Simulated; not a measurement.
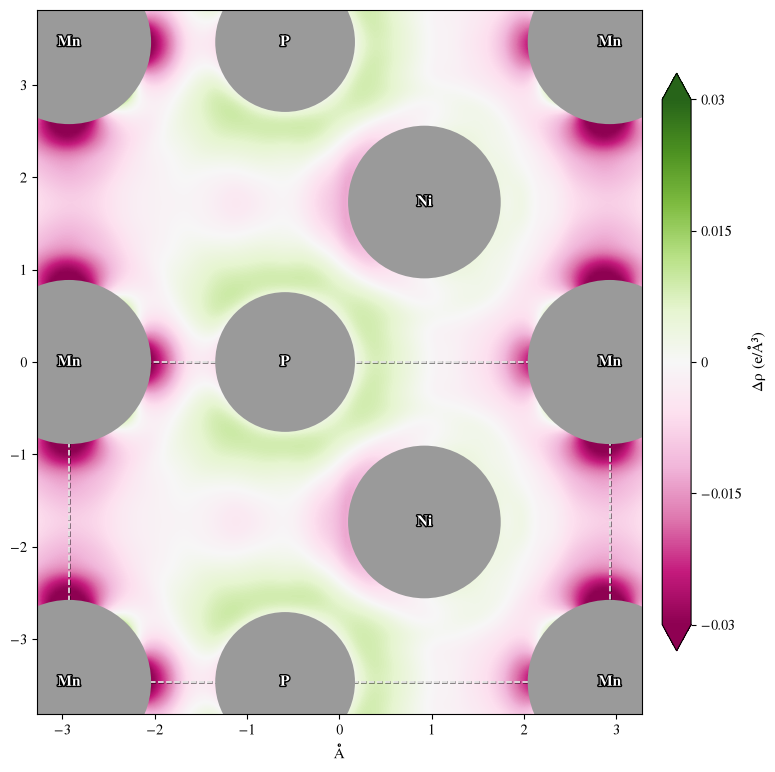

MnNiP: difference of two self-consistent densities at the same geometry, ρ(r2SCAN) − ρ(PBE), on the (100) plane of the conventional cell. Grey discs cover the cores, where the PAW densities can't be compared. Cores are masked to 0.9 Å (Mn), 0.8 Å (Ni) and 0.8 Å (P).

Space group P-62m; spin-polarised. r2SCAN tends to overestimate the moments of metals. The cell comes from a database of computed structures, not from a measurement.

Both runs: unnamed code, scalar-relativistic, plane waves and PAW, same cutoff, k-points and PAW files (made with PBE).

```
Mn Ni P
1.0
     5.85401    0.00000    0.00000
    -2.92701    5.06972    0.00000
     0.00000    0.00000    3.46400
Mn Ni P
3 3 3
Direct
  0.60039 0.00000 0.00000
  0.00000 0.60039 0.00000
  0.39961 0.39961 0.00000
  0.25763 0.00000 0.50000
  0.00000 0.25763 0.50000
  0.74237 0.74237 0.50000
  0.00000 0.00000 0.00000
  0.33333 0.66667 0.50000
  0.66667 0.33333 0.50000
```

What differs between the two levels of theory?

Answer. Against PBE, and outside the masked cores, the largest gain, 0.013 e/Å³, lies 0.9 Å from a phosphorus nucleus and 1.6 Å from a nickel one, and the largest loss lies at the edge of the masked core of Mn.
Bader charges are Mn +0.72, Ni −0.01 and P −0.76 to −0.63 e with PBE and Mn +0.88, Ni −0.02 and P −0.91 to −0.77 e with r2SCAN.
At this volume the pressure is 0 GPa with PBE and 5 GPa with r2SCAN.
The integrated |spin density| goes from 8.2 to 11.0 μB in the cell of the calculation, and part of the map comes from this change.

Of two timed runs behind this (inputs of 9 atoms), the shorter needed 6.3 min of wall time and the longer 13 min, on 2 threads of Arm Neoverse N1. Launch command: `dft run input.yaml --threads 2 --pin off --max-ram 4096MiB --backend cpu --events-out ev --progress --plain --runs-dir out`. The hosts were shared, so the times are rough. The program was a development build.
